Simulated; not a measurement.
# BaSn: geometry relaxation

- system: BaSn (4 atoms in the cell)
- method: DFT PBEsol, scalar-relativistic, plane waves, PAW, no spin polarisation

The structure derives from an entry of the Crystallography Open Database. Figures and captions count atoms from 1; the log counts them from 0 in places.

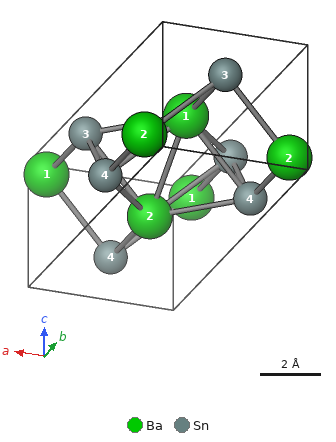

The input geometry (ball-and-stick view of the cell 2 times as large as that of the calculation, set on its symmetry axes, seen at an oblique angle; atoms are numbered from 1 in the order of the input). An atom can appear more than once, as a periodic image. Near neighbours in the periodic cell (some may lie outside the picture): Ba has 2 Ba at 4.10 Å and 7 Sn at 3.59 to 3.71 Å; Sn has 7 Ba at 3.59 to 3.71 Å and 2 Sn at 2.95 Å.

Summary

```tsv
quantity	value
outcome	converged
space group (tolerance 0.01 Å)	Cmcm (63)
electrons treated	48
free energy	−23627.7685 eV
Fermi energy	8.651 eV
gap on the k-point mesh	none (metallic)
pressure	0.00 GPa
final volume	152.38 Å³
largest force (length of the vector) at the end	0.003 eV/Å
final cell	a = 6.779 Å, b = 6.779 Å, c = 4.632 Å, α = 90.00°, β = 90.00°, γ = 134.28°
hardware	1 thread of AMD EPYC (Zen 5), 16 GiB of memory available, shared host
wall time	46 s
peak memory	0.94 GiB
```

The input
```yaml
crystal:
  lattice:
    - [2.6348121918, -6.2458181051, 0.0]
    - [2.6348121918, 6.2458181051, 0.0]
    - [0.0, 0.0, 4.6287984848]
  atoms:
    - { symbol: Ba, position: [0.8643994624, 0.1356005376, 0.75] }
    - { symbol: Ba, position: [0.1356005376, 0.8643994624, 0.25] }
    - { symbol: Sn, position: [0.5732600852, 0.4267399148, 0.75] }
    - { symbol: Sn, position: [0.4267399148, 0.5732600852, 0.25] }
basis:
  ecutwfc: 420
kpoints:
  mp_grid: { grid: [10, 10, 10] }
hamiltonian:
  xc: pbesol
scf:
  occupations: { method: gaussian, width: 0.1 }
output:
  forces: true
  stress: true
  eigenvalues: true
  write_density: true
  write_potential: true
  elf: true
  volumetric_format: npy
relax:
  adjacent_minimum: "off"
  f_tol: 0.005
  max_steps: 80
  cell: { stress_tol: 0.05 }
```

Launched with:
```bash
dft run input.yaml --threads 1 --pin off --max-ram 2560MiB --backend cpu --events-out ev --progress --plain --runs-dir out
```

Output
```
Engine: dft, x86_64-unknown-linux-gnu
Pseudopotentials: kind: paw
Pseudopotential: Ba, paw, valence charge 10, recommended cutoff 420 eV (normal), Ba.paw
Pseudopotential: Sn, paw, valence charge 14, recommended cutoff 420 eV (normal), Sn.paw
Functional definition: PBEsol
  exchange = pbesol_x
  correlation = pbesol_c
Crystal: 4 atoms, lattice volume = 152.348 Å³
Basis set: ecut = 420 eV, 2987 PW (Γ), exchange–correlation on 96×96×64 points (8 copies of the dense FFT grid, shifted against one another)
Bands: 29, of which v1, the nominal top of the filled ones, is band 24 counted from 1 (23 counted from 0)
Symmetry: 8 space group operations
Space group: Cmcm (ITA 63), of the structure as read, at distance tolerance 5.3e-5 Å
k-points: 186 of 1000
Non-local potential: Ba, projectors of the file, l = 0: 3, l = 1: 2, l = 2: 2, l = 3: 2
Non-local potential: Sn, projectors of the file, l = 0: 2, l = 1: 2, l = 2: 2, l = 3: 2
PAW form: soft (Blöchl's): semilocal exchange-correlation on the pseudo side does not see the compensation charge
PAW frozen core: Ba, regenerated for the run's functional, and the local potential with it (the file was generated under x = pbe(κ = 0.804, μ = 0.2195149727645171), c = pbe(β = 0.06672455060314922))
PAW frozen core: Sn, regenerated for the run's functional, and the local potential with it (the file was generated under x = pbe(κ = 0.804, μ = 0.2195149727645171), c = pbe(β = 0.06672455060314922))
PAW one-centre angular grid: Ba, 194 points (default); XC on 64 Gauss nodes
PAW one-centre angular grid: Sn, 590 points (default); XC on 64 Gauss nodes
Initial density: superposition of atomic densities (neutral atoms: chi_scale 0, normalization atom), corrected by the library's trained network
Initial wavefunctions: pseudopotential atomic-orbital guess
Functional: x = pbesol(κ = 0.804, μ = 0.12345679012345678), c = pbesol(β = 0.046)
SCF iter   1: F=—  HF=-23627.773917 eV  |F-HF|=—  |Δ(HF+E_count)|=         —  Δρ=2.23e-3  dr2=1.07e-2  ethr=1.77e-3  ⟨swp⟩=8.8  Hψ=29299  notcnv=0
preconditioner: auto → Kerker (q_TF=auto, 2.251 Å⁻¹)  [metal: Δε(μ)=0.022 eV  Ē_g=9.991 eV  σ=0.100 eV  W_gap=0.12  n_scr=26 (ndim 8)  ℏωp=14.7 eV  f_vac=0.000  D(μ)=1.57/eV (n_scr^D=8)]
SCF iter   2: F=—  HF=-23627.769393 eV  |F-HF|=—  |Δ(HF+E_count)|=   4.52e-3  Δρ=1.37e-3  dr2=4.75e-3  ethr=2.22e-5  ⟨swp⟩=2.5  Hψ=10460  notcnv=0  defer=1
SCF iter   3: F=—  HF=-23627.768626 eV  |F-HF|=—  |Δ(HF+E_count)|=   7.67e-4  Δρ=4.51e-4  dr2=2.33e-4  ethr=9.90e-6  ⟨swp⟩=2.0  Hψ=9435  notcnv=0  defer=2
SCF iter   4: F=—  HF=-23627.768588 eV  |F-HF|=—  |Δ(HF+E_count)|=   3.76e-5  Δρ=3.50e-4  dr2=2.19e-4  ethr=4.85e-7  ⟨swp⟩=2.0  Hψ=9440  notcnv=0  defer=2
SCF iter   5: F=—  HF=-23627.768502 eV  |F-HF|=—  |Δ(HF+E_count)|=   8.61e-5  Δρ=1.49e-4  dr2=3.87e-5  ethr=4.57e-7  ⟨swp⟩=2.0  Hψ=9380  notcnv=0  defer=2
SCF iter   6: F=—  HF=-23627.768490 eV  |F-HF|=—  |Δ(HF+E_count)|=   1.17e-5  Δρ=1.92e-5  dr2=7.48e-7  ethr=8.07e-8  ⟨swp⟩=2.0  Hψ=9428  notcnv=0  defer=2
SCF iter   7: F=-23627.768490 eV  HF=-23627.768490 eV  |F-HF|=6.74e-9  |Δ(HF+E_count)|=   4.34e-8  Δρ=4.23e-6  dr2=4.58e-8  ethr=2.08e-10  ⟨swp⟩=11.4  Hψ=50488  notcnv=0
SCF 1 converged in 7 iterations: F = -23627.768490 eV  dr2 = 4.58e-8
  greatest PAW one-centre occupation: 0.990 electrons in one spin orbital (limit 2), on the Sn atom at site 3 (counted from 0), in its partial waves of l = 2
relax step   1: F+E_penalty+E_count = -23627.76849031 eV  Δ(F+E_penalty+E_count) = +0.000e0 eV  max|allowed force component| = 6.421e-3 eV/Å  Δτ_max = 0.0000 Å  P = +0.005 GPa  Ω = 152.348 Å³  (7 SCF iters, dr2 threshold 1.00e-7 eV, accepted)
Crystal: 4 atoms, lattice volume = 152.384 Å³
Initial density: handed on by an earlier stage of this run
Initial wavefunctions: those handed on with the density
iter 1 solved again at ethr=3.96e-8 eV; its pass at ethr=3.10e-3 eV (dr2=1.90e-5 eV) is discarded
SCF iter   1: F=—  HF=-23627.768517 eV  |F-HF|=—  |Δ(HF+E_count)|=         —  Δρ=8.29e-5  dr2=2.40e-5  ethr=3.96e-8  ⟨swp⟩=3.0  Hψ=30871  notcnv=0
preconditioner: auto → Kerker (q_TF=auto, 2.250 Å⁻¹)  [metal: Δε(μ)=0.011 eV  Ē_g=9.994 eV  σ=0.100 eV  W_gap=0.06  n_scr=26 (ndim 8)  ℏωp=14.7 eV  f_vac=0.000  D(μ)=1.55/eV (n_scr^D=6)]
SCF iter   2: F=—  HF=-23627.768520 eV  |F-HF|=—  |Δ(HF+E_count)|=   2.83e-6  Δρ=4.77e-5  dr2=8.75e-6  ethr=3.96e-8  ⟨swp⟩=1.6  Hψ=7138  notcnv=0
SCF iter   3: F=—  HF=-23627.768514 eV  |F-HF|=—  |Δ(HF+E_count)|=   5.86e-6  Δρ=6.38e-6  dr2=2.90e-7  ethr=1.82e-8  ⟨swp⟩=3.0  Hψ=9555  notcnv=0
SCF iter   4: F=—  HF=-23627.768514 eV  |F-HF|=—  |Δ(HF+E_count)|=   1.48e-7  Δρ=3.43e-6  dr2=4.45e-8  ethr=6.05e-10  ⟨swp⟩=3.0  Hψ=9755  notcnv=0
SCF iter   5: F=—  HF=-23627.768514 eV  |F-HF|=—  |Δ(HF+E_count)|=   7.88e-9  Δρ=8.70e-7  dr2=2.99e-9  ethr=9.26e-11  ⟨swp⟩=2.3  Hψ=6692  notcnv=0
SCF iter   6: F=-23627.768514 eV  HF=-23627.768514 eV  |F-HF|=5.46e-11  |Δ(HF+E_count)|=  4.37e-10  Δρ=2.34e-7  dr2=1.21e-10  ethr=5.37e-12  ⟨swp⟩=8.0  Hψ=32838  notcnv=0
SCF 2 converged in 6 iterations: F = -23627.768514 eV  dr2 = 1.21e-10
relax step   2: F+E_penalty+E_count = -23627.76851387 eV  Δ(F+E_penalty+E_count) = -2.356e-5 eV  max|allowed force component| = 3.197e-3 eV/Å  Δτ_max = 0.0016 Å  P = -0.000 GPa  Ω = 152.384 Å³  energy of the carried Pulay correction = -2.226e-6 eV  (6 SCF iters, dr2 threshold 2.58e-9 eV, accepted)
Initial wavefunctions: pseudopotential atomic-orbital guess (no wavefunctions were taken with the density)
iter 1 solved again at ethr=2.50e-7 eV; its pass at ethr=3.10e-3 eV (dr2=1.20e-4 eV) is discarded
SCF iter   1: F=—  HF=-23627.768514 eV  |F-HF|=—  |Δ(HF+E_count)|=         —  Δρ=1.30e-6  dr2=2.32e-9  ethr=2.50e-7  ⟨swp⟩=3.4  Hψ=44583  notcnv=0
eigensolver tolerance schedule: the retry pair's looser diagonalisation over-reported the residual by 51804.66 of it (diagonalisation noise at an unbounded share of the residual, at the tolerance the schedule requests for it); recorded, not acted on — ethr = c·dr2/N_el stays at c = 1.0e-1
preconditioner: auto → Kerker (q_TF=auto, 2.250 Å⁻¹)  [metal: Δε(μ)=0.011 eV  Ē_g=9.994 eV  σ=0.100 eV  W_gap=0.06  n_scr=26 (ndim 8)  ℏωp=14.7 eV  f_vac=0.000  D(μ)=1.54/eV (n_scr^D=6)]
SCF iter   2: F=—  HF=-23627.768517 eV  |F-HF|=—  |Δ(HF+E_count)|=   3.21e-6  Δρ=7.84e-7  dr2=8.82e-10  ethr=4.83e-12  ⟨swp⟩=4.0  Hψ=16578  notcnv=0
SCF iter   3: F=—  HF=-23627.768517 eV  |F-HF|=—  |Δ(HF+E_count)|=  2.84e-10  Δρ=4.95e-7  dr2=3.65e-10  ethr=1.84e-12  ⟨swp⟩=2.0  Hψ=9479  notcnv=0
SCF iter   4: F=-23627.768517 eV  HF=-23627.768517 eV  |F-HF|=7.28e-12  |Δ(HF+E_count)|=  9.82e-11  Δρ=9.37e-8  dr2=2.36e-11  ethr=1.00e-12  ⟨swp⟩=7.7  Hψ=38619  notcnv=0
SCF 3 converged in 4 iterations: F = -23627.768517 eV  dr2 = 2.36e-11
relax step   3: F+E_penalty+E_count = -23627.76851730 eV  Δ(F+E_penalty+E_count) = -3.432e-6 eV  max|allowed force component| = 3.192e-3 eV/Å  Δτ_max = 0.0000 Å  P = -0.000 GPa  Ω = 152.384 Å³  stress off target by 1.43e-2 GPa  SCF on the basis re-selected at this cell (its energy is not comparable with the rows above)  (4 SCF iters)
```

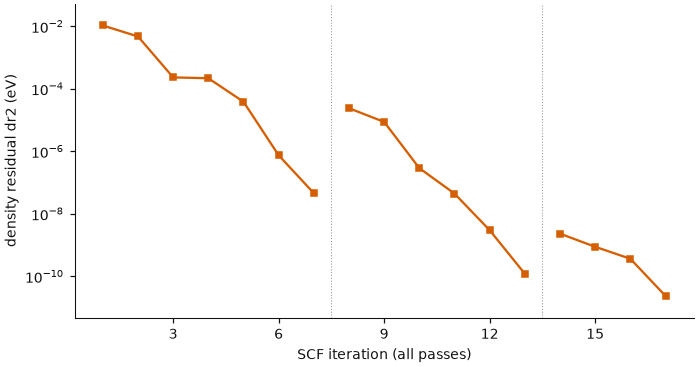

Convergence of the self-consistent field: density residual dr2 against the SCF iteration. The dotted lines part the SCF passes of the relaxation: geometry steps, rejected trials and re-solves on a re-selected basis. The passes take 7, 6 and 4 iterations.

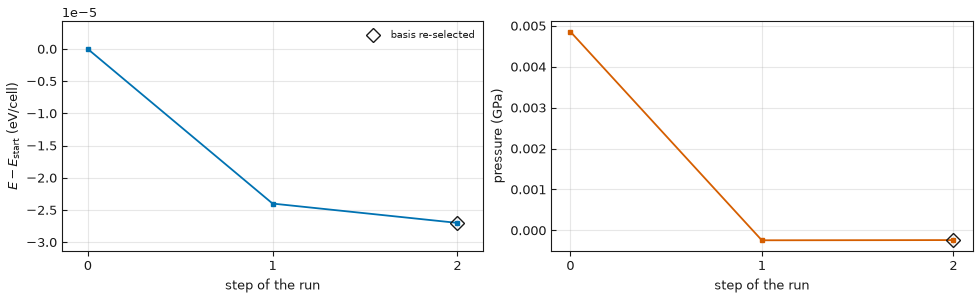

Progress of the relaxation, step by step (the first geometry is step 0 here and step 1 in the log). The atoms keep their places relative to the cell (all moves are under 0.005 Å). The space group stays Cmcm (No. 63). After 1 geometry step the energy has fallen by next to nothing (0.0 meV per cell of the calculation). The largest force component goes from 0.0064 to 0.0032 eV/Å. Pressure: 0.00 GPa at the start and 0.00 GPa at the end. A last SCF at the same geometry on a re-selected plane-wave basis shifts the energy by next to nothing (0.0 meV per cell of the calculation).

```
basis re-selected at this cell: Δ(F+E_penalty+E_count) = -3.432e-6 eV, ΔP = +0.000 GPa vs the last step (what re-selecting the basis moved, of the pressure what is left beyond the Pulay correction that the steps carried, after the strain that the cell walked since its last selection, with what the two solves' SCF thresholds leave and, on support functions, any second-order correction that the steps lacked; it is no measure of the basis error at this ecutwfc). This SCF's stress stands 1.43e-2 GPa from its target on what of the cell is left free (relax.cell.stress_tol is 5.00e-2 GPa) and its largest allowed force component is 3.19e-3 eV/Å (relax.f_tol is 5.00e-3 eV/Å): within both
SCF converged after 4 iterations
Free energy (F): -23627.768517 eV
Harris-Foulkes:  -23627.768517 eV  (|F-HF|=7.28e-12)
Internal energy: -23627.760796 eV  (E = F + TS)
E sigma→0 (E₀):  -23627.764657 eV
Entropy (-TS):   -0.007721 eV (-1.930 meV/atom)
Fermi energy:    8.650694 eV
--- Per-component energies (eV) ---
  E_band       = -315.968693
  E_kinetic    = 713.891420
  E_local      = -3072.809496  (includes V_loc(G=0)·N_el)
  E_nonlocal   = 55.879394
  E_hartree    = 1619.798722
  E_xc         = -1092.278063
  E_vxc        = -465.453027  (∫ρ·V_xc dr)
  E_paw        = -18413.258138  (= ΣΔE_a)
  E_vpaw       = -787.074554  (= ΣTr[D̂ρ^β])
  E_aug_tail   = -0.000005  (compensation charges beyond the density's cutoff)
  E_ewald      = -3439.857177
  E_core_change = 0.872546  (= ΣΔE_core)
  E_smearing   = -0.007721  (= −TS)
  E_closure    = 0.000000  (closes the sum)
  Σ components = -23627.768517   (vs F -23627.768517, Δ=0.00e0)
--- Forces (eV/Å), atoms counted from 1 ---
  atom   1  Ba    -0.00000000     0.00013730     0.00000000
  atom   2  Ba     0.00000000    -0.00013730    -0.00000000
  atom   3  Sn     0.00000000    -0.00319213    -0.00000000
  atom   4  Sn    -0.00000000     0.00319213     0.00000000
  max |Σ_I F_I| component: 2.78e-17 eV/Å
--- Stress (GPa, compression-positive) ---
       -0.014267      -0.000000       0.000000
       -0.000000       0.011443       0.000000
        0.000000       0.000000       0.002112
  P = ⅓ Tr σ = -0.0002 GPa (-0.002 kbar)
--- Band table (eV; the first three rows and the last of 186) ---
  k-point 0: bands = ["-19.5691", "-19.5038", "-12.4521", "-12.3488", "-12.2736", "-12.2701", "-12.2113", "-12.1795", "-12.1688", "-12.1580", "-12.1203", "-12.1110", "-5.0893", "-4.8013", "-4.7708", "-4.7693", "-4.5728", "-4.5449", "-0.0754", "3.2386", "7.0989", "7.2342", "7.5731", "8.3246", "9.4428", "9.8056", "10.4825", "10.5924", "11.3375"]
  k-point 1: bands = ["-19.5666", "-19.5044", "-12.4500", "-12.3418", "-12.2790", "-12.2702", "-12.2153", "-12.1821", "-12.1664", "-12.1571", "-12.1202", "-12.1115", "-5.0761", "-4.7965", "-4.7887", "-4.7658", "-4.5828", "-4.5745", "0.0062", "3.2258", "6.9846", "7.1722", "7.2100", "8.8264", "9.1476", "9.7494", "10.3310", "10.6481", "10.9695"]
  k-point 2: bands = ["-19.5596", "-19.5067", "-12.4425", "-12.3230", "-12.2950", "-12.2700", "-12.2248", "-12.1892", "-12.1612", "-12.1548", "-12.1205", "-12.1131", "-5.0388", "-4.8334", "-4.7835", "-4.7568", "-4.6508", "-4.6125", "0.2436", "3.1278", "6.3069", "7.1569", "7.3518", "8.5793", "9.2201", "9.3481", "10.1545", "10.3800", "11.6847"]
  k-point 185: bands = ["-19.5266", "-19.5266", "-12.3793", "-12.3793", "-12.2569", "-12.2569", "-12.2409", "-12.2409", "-12.1506", "-12.1506", "-12.1203", "-12.1203", "-5.1157", "-5.1157", "-4.7447", "-4.7447", "-4.5894", "-4.5894", "1.8449", "1.8449", "5.9940", "5.9940", "7.6540", "7.6540", "9.3920", "9.3920", "10.6514", "10.6514", "10.6577"]
--- Relaxed structure (2 steps of the walk, 2 accepted, 1 SCFs on fresh bases) ---
  F+E_penalty+E_count = -23627.76851730 eV   max|allowed force component| = 3.192e-3 eV/Å   (the final SCF, on the basis selected at the relaxed cell)
  cell:  # Å, volume = 152.3839 Å³
    - [2.6335162377644723, -6.2461479096228345, 7.821368601158766e-34]
    - [2.6335162377644723, 6.2461479096228345, -1.01966645963209e-33]
    - [-1.66915373134763e-34, -6.67661492539052e-34, 4.631916731870998]
  atoms:
    - { symbol: Ba, position: [0.8643094753210999, 0.13569052467889997, 0.75] }
    - { symbol: Ba, position: [0.13569052467889997, 0.8643094753210999, 0.25] }
    - { symbol: Sn, position: [0.5731327605509448, 0.4268672394490552, 0.75] }
    - { symbol: Sn, position: [0.4268672394490552, 0.5731327605509448, 0.25] }
```

Trajectory as extended XYZ (Å, eV, eV/Å), 3 frames, from step=1 to step=3
```
4
Lattice="2.6348 -6.2458 0.0000 2.6348 6.2458 0.0000 0.0000 0.0000 4.6288" Properties=species:S:1:pos:R:3:forces:R:3 step=1 energy=-23627.76849 pressure_GPa=0.00
Ba    2.6348   -4.5519    3.4716    0.0000   0.0024   0.0000
Ba    2.6348    4.5519    1.1572    0.0000  -0.0024   0.0000
Sn    2.6348   -0.9151    3.4716    0.0000   0.0064   0.0000
Sn    2.6348    0.9151    1.1572    0.0000  -0.0064   0.0000
4
Lattice="2.6335 -6.2461 0.0000 2.6335 6.2461 0.0000 0.0000 0.0000 4.6319" Properties=species:S:1:pos:R:3:forces:R:3 step=2 energy=-23627.76851 pressure_GPa=-0.00
Ba    2.6335   -4.5511    3.4739    0.0000   0.0001   0.0000
Ba    2.6335    4.5511    1.1580    0.0000  -0.0001   0.0000
Sn    2.6335   -0.9136    3.4739    0.0000  -0.0032   0.0000
Sn    2.6335    0.9136    1.1580    0.0000   0.0032   0.0000
4
Lattice="2.6335 -6.2461 0.0000 2.6335 6.2461 0.0000 0.0000 0.0000 4.6319" Properties=species:S:1:pos:R:3:forces:R:3 step=3 energy=-23627.76852 pressure_GPa=-0.00
Ba    2.6335   -4.5511    3.4739    0.0000   0.0001   0.0000
Ba    2.6335    4.5511    1.1580    0.0000  -0.0001   0.0000
Sn    2.6335   -0.9136    3.4739    0.0000  -0.0032   0.0000
Sn    2.6335    0.9136    1.1580    0.0000   0.0032   0.0000
```

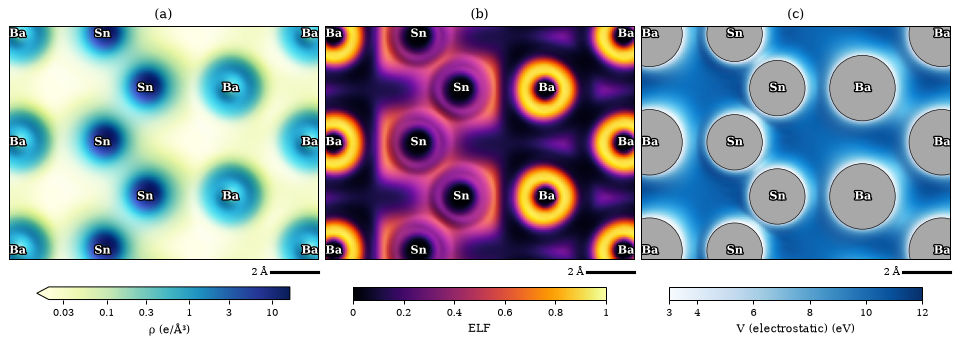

(a) valence charge density (pseudo); (b) electron localisation function; (c) electrostatic potential energy of an electron on the (100) plane of the conventional cell. Grey discs, where drawn, cover atomic cores. Sn–Sn (2.95 Å): ρ at the midpoint is about 0.28 e/Å³; the ELF is about 0.50 at the midpoint (no localised pair between them). Ba–Ba (4.11 Å): ρ at the midpoint is about 0.04 e/Å³; the ELF is about 0 at the midpoint; no localised pair between them. Ba–Sn (3.64 Å): ρ at the midpoint is about 0.11 e/Å³; the ELF peaks at about 0.60 in the valence shell of Sn, 1.5 Å from its nucleus, and drops to about 0.15 between the two atoms, which marks ionic bonding with no shared pair. Away from the nuclei the density in this plane falls to 0.02 e/Å³ at its lowest. The strong features right at Ba lie inside the PAW spheres (semicore, d or f shells) and say nothing about bonding. Outside the cores the potential energy rises away from the atoms and is highest about 2.2 Å from the nearest atoms; outside the discs it spans about 8 eV, and its zero is arbitrary. Core electrons are frozen (PAW), so the fields are smoothed inside the atomic spheres.

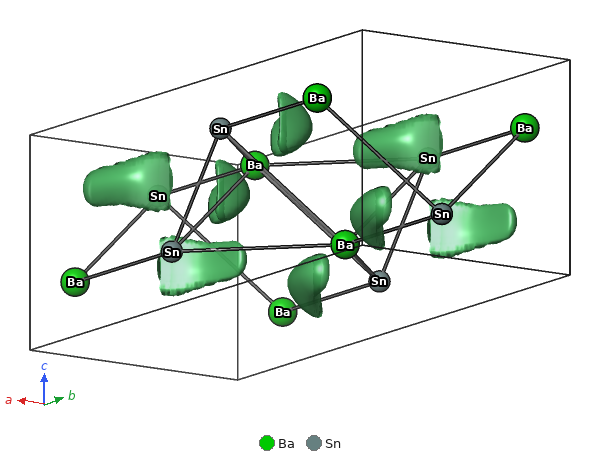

Isosurface of the electron localisation function at 0.65 (green), seen at an oblique angle. Core shells and regions of very low density are left out. Sticks mark near contacts. The outline is the cell set on symmetry axes. Profiles from the grid: Sn–Sn (2.95 Å): the ELF is about 0.50 at the midpoint (no shared electron pair). Ba–Sn (3.59 Å): the ELF peaks at about 0.50 in the valence shell of Sn, 1.4 Å from its nucleus, and drops to about 0.15 between the two atoms, as expected for ionic bonding with no shared pair.
